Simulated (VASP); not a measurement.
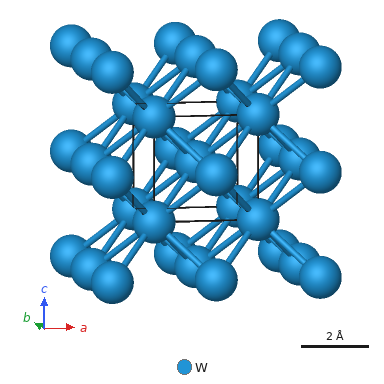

W, body-centred cubic (W type), space group Im-3m (No. 229), a = 3.165 Å, b = 3.165 Å, c = 3.165 Å, α = 90.00°, β = 90.00°, γ = 90.00°. The image is a ball-and-stick drawing of a crystal, viewed slightly off an axis. The edges of the conventional unit cell are marked. Every bond is drawn to its end, so some atoms lie outside the box. This one geometry was run with nine functionals. The cell is a structure as deposited in the Crystallography Open Database.

Alike in all runs: VASP 6.6.1; VASP's PAW PBE potentials, release 64 (W_sv); cutoff 520 eV; k mesh 12 × 12 × 12 on the run's cell of 1 atom; occupations fermi-dirac, width 0.05 eV; no spin polarisation; no spin-orbit coupling. All runs are metallic. One further level without a band path is left out.

| level | pressure (GPa) |
| --- | --- |
| BLYP | 17.4 |
| r2SCAN | 2.8 |
| revTPSS | -0.2 |
| rSCAN | 2.5 |
| TPSS | 3.3 |
| SCAN | -3.8 |
| RPBE | 10.3 |
| AM05 | ? |
| LAK | 13.0 |

**Fill in the row of AM05.**

Pressure -4.0 GPa. That is the lowest pressure of all.

**Order the levels by the equilibrium volume that these pressures point to, smallest first.**

AM05 (-4.0 GPa), SCAN (-3.8 GPa), revTPSS (-0.2 GPa), rSCAN (2.5 GPa), r2SCAN (2.8 GPa), TPSS (3.3 GPa), RPBE (10.3 GPa), LAK (13.0 GPa), BLYP (17.4 GPa). A higher pressure at one volume points to a larger equilibrium volume, as long as the bulk moduli are alike; rows a few tenths of a GPa apart can't be told apart.

Caveat: rows whose functional differs from that of their potentials carry a shift in pressure and volume, which can reorder them; spin-orbit coupling is left out, which matters for W, if less for volumes and forces than for levels.

Cost: 9 timed runs behind this took 10 to 79 s of wall time each (median 41 s), on one MPI rank of various Intel Xeon processors. For example: AM05 band structure, 10 s; BLYP band structure, 14 s; LAK band structure, 39 s; r2SCAN band structure, 49 s; revTPSS band structure, 54 s; SCAN band structure, 79 s. Launch command: `mpirun -np 1 vasp_std > vasp.out`. Each time covers all that its run computed. The hosts were shared with other jobs, which can slow a run.
